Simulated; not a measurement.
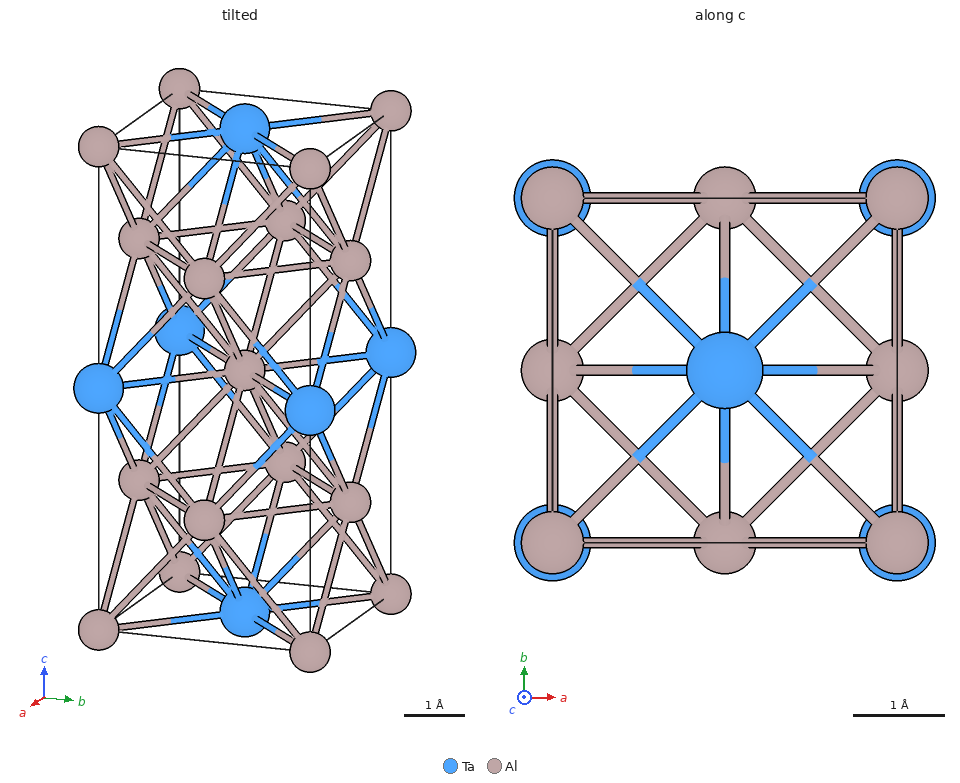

Figure: ball-and-stick view slightly off an axis and along the c axis. The conventional unit cell is outlined; an atom on or near a face, edge or corner is repeated at each equivalent position. Cell: a = 3.83 Å, b = 3.83 Å, c = 8.50 Å, α = 90.00°, β = 90.00°, γ = 90.00°.

Provenance: a measured structure from the Crystallography Open Database. Earlier steps of the study, as a rule a relaxation of our own, may have changed the cell and positions, so they can lie some per cent off the listed ones. It went into a calculation with the program.

Question: Describe the arrangement of the atoms.

Answer: The formula is TaAl3. The atoms follow space group I4/mmm (No. 139); the Bravais lattice is body-centred tetragonal. Counting shared atoms by their share gives 2 Ta, 6 Al, or 8 atoms. About every Ta there are twelve Al in a cuboctahedral arrangement at about 2.7 to 2.9 Å. Al is coordinated by eight Al and four Ta in a cuboctahedral arrangement (about 2.7 to 2.9 Å to Al, 2.7 to 2.9 Å to Ta). The bonds build a three-dimensional framework.

Results below were computed with an electronic-structure code, DFT PBEsol, scalar-relativistic, plane waves, PAW; the settings were E_cut = 420 eV, k-points about 0.15 Å⁻¹ apart, Gaussian smearing of 0.1 eV, no spin polarisation.

Question: What does the calculation say: metal or gapped?

Answer: No gap: in this calculation bands cross the Fermi level.

Question: What does a Bader analysis give?

Answer: Ta -1.14 e; Al +0.36 to +0.42 e.

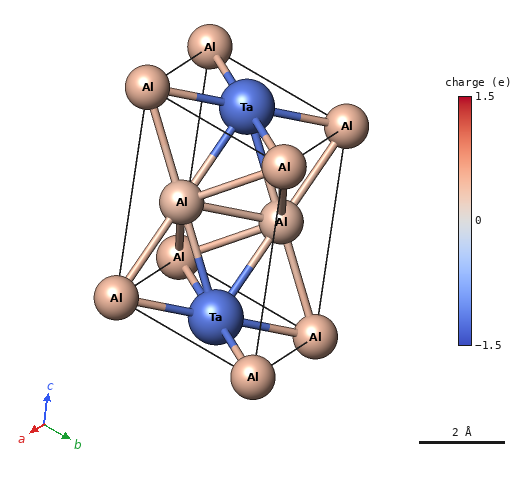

The atoms coloured by those charges. The run's cell of 4 atoms is drawn in a reduced setting, so axes and origin can differ from the first picture.

Question: Is this the optimised geometry for these settings?

Answer: Yes. All forces vanish to within 0.01 eV/Å. The pressure is 0.0 GPa, close to zero.

Time and hardware: a run of the PBEsol single point behind this (4 atoms in its input) took 2.5 min of wall time on one thread of Arm Neoverse V1, with a peak memory of 1 GiB. Command: `dft run input.yaml --threads 1 --pin off --max-ram 2560MiB --backend cpu --events-out ev --progress --plain --runs-dir out`. The host was shared, and the program was a development build.
